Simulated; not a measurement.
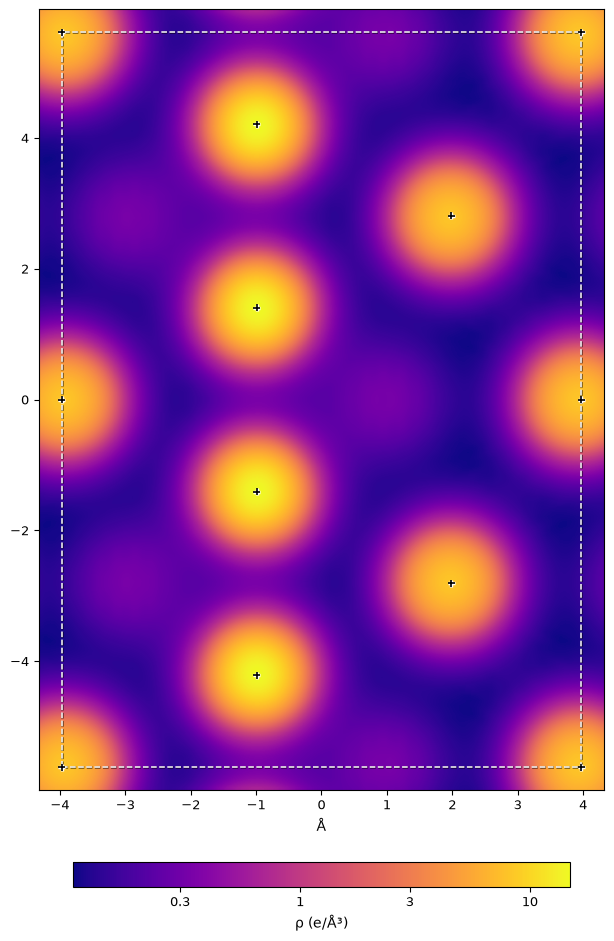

The valence pseudo-density on a plane through atoms (crosses mark nuclei in the plane).

All numbers below come from an electronic-structure code, DFT PBEsol, scalar-relativistic, plane waves, PAW.

Candidates:
A. BiAu$_{2}$, a = 7.95 Å, b = 7.95 Å, c = 7.95 Å, α = 90.00°, β = 90.00°, γ = 90.00°. Space group Fd-3m.
B. Ge (slab), a = 4.01 Å, b = 5.68 Å, c = 27.04 Å, α = 90.00°, β = 90.00°, γ = 90.00°. 

Q: Which system is this?

A: Candidate A: BiAu$_{2}$ on the (101) plane of the conventional cell, which holds Bi and Au. Au–Au (2.81 Å): ρ is about 0.34 e/Å³ halfway. Bi–Au (3.29 Å): ρ at the midpoint is about 0.16 e/Å³.

Time and hardware: of two timed runs behind this, the shorter took 2.5 min of wall time and the longer 2.7 min, on 2 threads of Intel Xeon at 2.5 GHz (Skylake/Cascade Lake). Shared hosts; development build.
